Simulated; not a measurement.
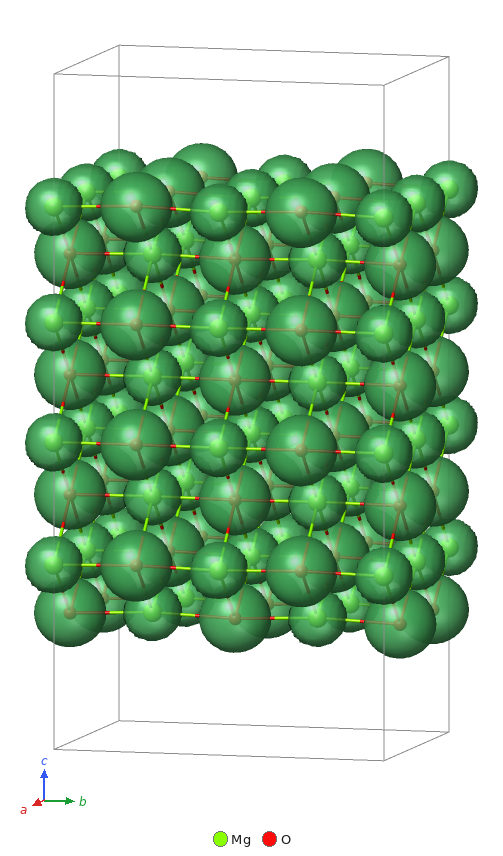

*MgO (slab). Isosurface of the valence charge density (pseudo) at 0.6 e/Å³ (green), seen slightly off an axis. Sticks mark near contacts.*

Level of theory: DFT r2SCAN, scalar-relativistic, plane waves, PAW.

How is the density connected at this value?

At this value the density breaks into separate islands; it holds about 80 % of the electrons treated as valence (semicore included). It bridges none of the near contacts. It is pinched off along the sampled Mg–O (2.00 Å), Mg–O (2.08 Å) and Mg–O (2.14 Å) contacts. On the grid the lowest density along these lines, outside the cores, is 0.35 e/Å³ (Mg–O, 2.00 Å), 0.3 e/Å³ (Mg–O, 2.08 Å) and 0.26 e/Å³ (Mg–O, 2.14 Å).

Does the calculation give a band gap?

It is gapped, with a Kohn–Sham gap of 2.7 eV on the k-point mesh (the band edges may lie off the mesh, which would make the gap smaller).

Timing: the r2SCAN relaxation behind this (16 atoms in its input) took 4.8 min of wall time on 2 threads of Arm Neoverse V2, with a peak memory of 1.5 GiB. The host was shared, and the program was a development build.
